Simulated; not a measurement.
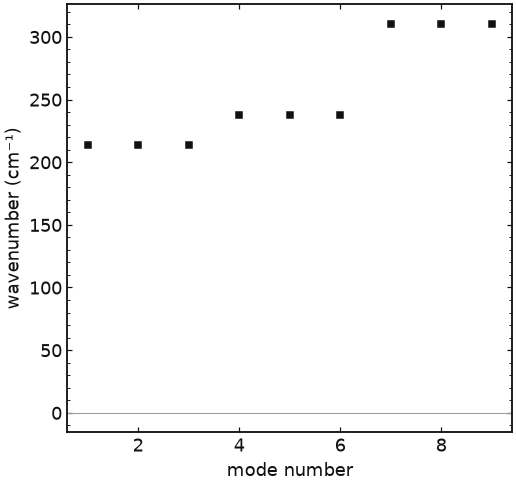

The figure shows the zone-centre optical phonon frequencies (the three acoustic modes are left out) for TiCo₃, space group Pm-3m (No. 221).

Structure:
```cif
data_structure
_symmetry_space_group_name_H-M 'P 1'
_symmetry_Int_Tables_number 1
_cell_length_a 3.4725
_cell_length_b 3.4725
_cell_length_c 3.4725
_cell_angle_alpha 90.000
_cell_angle_beta 90.000
_cell_angle_gamma 90.000
_cell_volume 41.87
loop_
_atom_site_label
_atom_site_type_symbol
_atom_site_fract_x
_atom_site_fract_y
_atom_site_fract_z
_atom_site_occupancy
Ti1 Ti 0.00000 0.00000 0.00000 1
Co1 Co 0.00000 0.50000 0.50000 1
Co2 Co 0.50000 0.00000 0.50000 1
Co3 Co 0.50000 0.50000 0.00000 1
```

Calculation: harmonic phonon frequencies at the zone centre with atoms at rest in the given cell, without the long-range term of polar modes, the three translations left out, imaginary frequencies are negative; plane waves with PAW datasets, Γ-centred k mesh. Level: LDA, no spin polarisation.

wave cutoff 420 eV; k mesh 12×12×12; occupations Fermi–Dirac; smearing width 0.15 eV; pressure 5 GPa; phonon method linear response.

This calculation gives: highest mode 310.4 cm⁻¹ and lowest optical mode 213.9 cm⁻¹.

Now the cell is compressed by 3.3 % in volume, to 10.12 Å³/atom, with shape and atoms relaxed (pressure 15 GPa against 5). How do these quantities change?

The highest mode rises from 310.4 to 333.0 cm⁻¹ (+7.3 %) and the lowest optical mode rises from 213.9 to 229.0 cm⁻¹ (+7.1 %). The shift of the highest mode amounts to a Grüneisen parameter of 2.11.

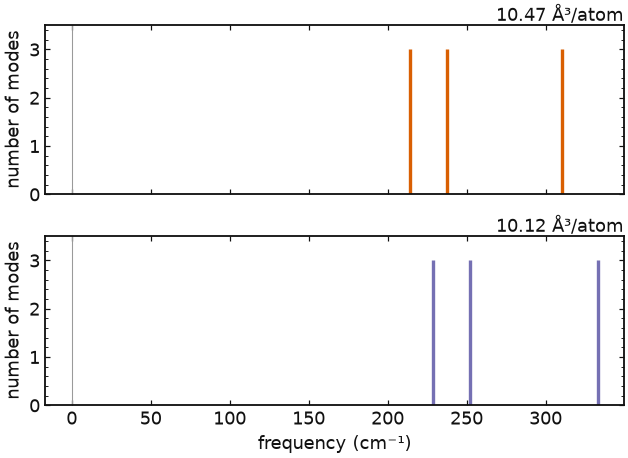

The two results together.

For both, limits of the calculation: metal sensitive to the k mesh; no spin polarisation, a magnetic state may lie lower.

Time and hardware: two timed runs behind this (LDA phonon) took 2.4 min of wall time each, on 2 threads of Arm Neoverse V1. Launch command: `dft run input.yaml --threads 2 --pin off --max-ram 6144MiB --backend cpu --events-out ev --progress --plain --runs-dir out`. The hosts were shared, so the times are rough. The program was a development build.
